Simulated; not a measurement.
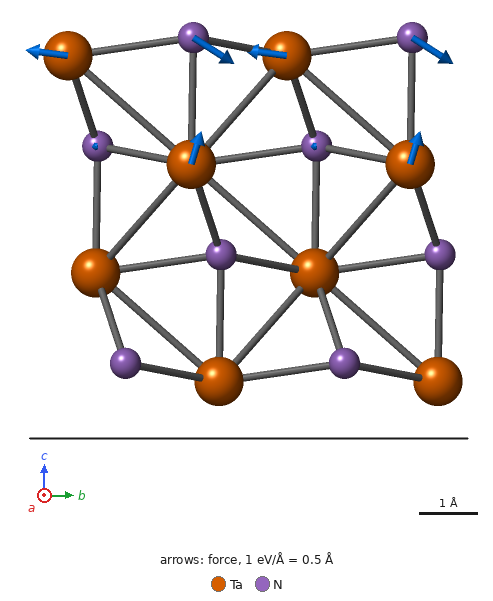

Starting geometry of a slab of composition TaN (cut from the P-6m2 phase) with the computed forces as blue arrows. The picture is a ball-and-stick view of the cell of the calculation, outlined in the plane, without the vacuum, seen along the a axis.

Case: clean slab, lower planes held. The slab is the (1 0 1) face of TaN. 16 atoms are held fixed.

These are results of DFT PBE+D3(BJ), scalar-relativistic, plane waves, PAW, not measurements. Settings: plane-wave cutoff 420 eV; k-point mesh 4 × 3 × 1; occupations gaussian; smearing width 0.1 eV; no spin polarisation; dipole correction; atoms relaxed in a fixed cell; force threshold 0.03 eV/Å; at most 70 steps.

### Is this structure relaxed? If not, where do the atoms go?

It isn't relaxed: the largest force vector, on N atoms, is 1.71 eV/Å. The atoms end up moving mostly along the starting forces (cosine between the two patterns 0.87). After 4 accepted moves (5 points after the start) the energy has fallen by 0.744 eV per cell of the calculation. The largest force component left free by the constraints goes from 1.5 to 0.026 eV/Å. 1 step only repeated the SCF at the same geometry. The largest moves, 0.14 Å, are those of N atoms. Largest moves by element: N 0.14 Å, Ta 0.05 Å. The lattice vectors keep their values. Among the contacts that change: N–Ta 2.221 → 2.390 Å, N–Ta 2.221 → 2.087 Å, N–Ta 2.221 → 2.152 Å, Ta–Ta 2.929 → 2.879 Å. Bond angles that change, for instance: Ta–N–Ta 82.5° → 89.1°, Ta–N–Ta 82.5° → 85.6°, Ta–N–Ta 135.3° → 133.1°.

A run of the PBE+D3(BJ) relaxation behind this (32 atoms in its input) needed 2.4 min of wall time on 4 threads of Intel Xeon 6975P-C (Granite Rapids), with a peak memory of 3.6 GiB. The command was `dft run input.yaml --threads 4 --pin off --max-ram 10240MiB --backend cpu --events-out ev --progress --plain --runs-dir out`. The host was shared with other jobs. The program was a development build.
